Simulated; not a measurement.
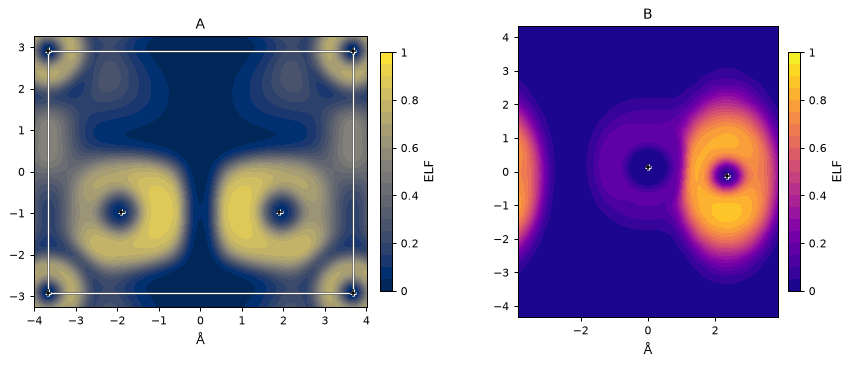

The electron localisation function of 2 systems, each on a plane through atoms (crosses mark nuclei in the plane).

The calculation used DFT PBE+D3(BJ), scalar-relativistic, plane waves, PAW.

System 1: WSe$_{2}$, the (010) plane of the conventional cell. Space group Amm2; a structure from a database of computed crystals, not necessarily the ambient phase; changed on purpose from its base cell (strain +e along x and -e along y -0.0500, strain +e along z and -e/2 along x and y +0.0467); not relaxed (largest force 0.8 eV/Å); PAW files of the earlier set (soft_1).

```
W Se
1.0
     0.00000    0.00000    7.33278
     3.03847    0.00000    0.00000
     0.00000    5.83072    0.00000
W Se
2 4
Direct
  0.00000 0.00000 0.00000
  0.00000 0.50000 0.50000
  0.24055 0.00000 0.33333
  0.24055 0.50000 0.83333
  0.75945 0.00000 0.33333
  0.75945 0.50000 0.83333
```

System 2: ZnSe (slab), the (110) plane of the calculation cell, a cut from vacuum to vacuum. PAW files of the earlier set (soft_1).

```yaml
crystal:
  lattice:
    - [4.06540, 0.00000, 0.00000]
    - [-2.03270, 3.52074, 0.00000]
    - [0.00000, 0.00000, 18.01250]
  atoms:
    - { symbol: Zn, position: [0.33333, 0.66667, 0.26405] }
    - { symbol: Se, position: [0.66667, 0.33333, 0.24983] }
```

### Match each panel to its system.

Panel A is system 1, WSe$_{2}$: the plane holds W and Se. W–Se (2.62 Å): the ELF is about 0.50 at the midpoint. Panel B is system 2, ZnSe: the plane holds Zn and Se. Zn–Se (2.36 Å): the ELF is about 0.60 at the midpoint.

Run times: of two timed runs behind this (PBE+D3(BJ) single point; inputs of 2 to 3 atoms), the shorter took 5.9 s of wall time and the longer 31 s, on one thread of Arm Neoverse N1 or Arm Neoverse V2. Launch command of the longer: `dft run input.yaml --threads 1 --pin off --max-ram 2048MiB --backend cpu --events-out ev --progress --plain --runs-dir out`. The hosts were shared, and the program was a development build.
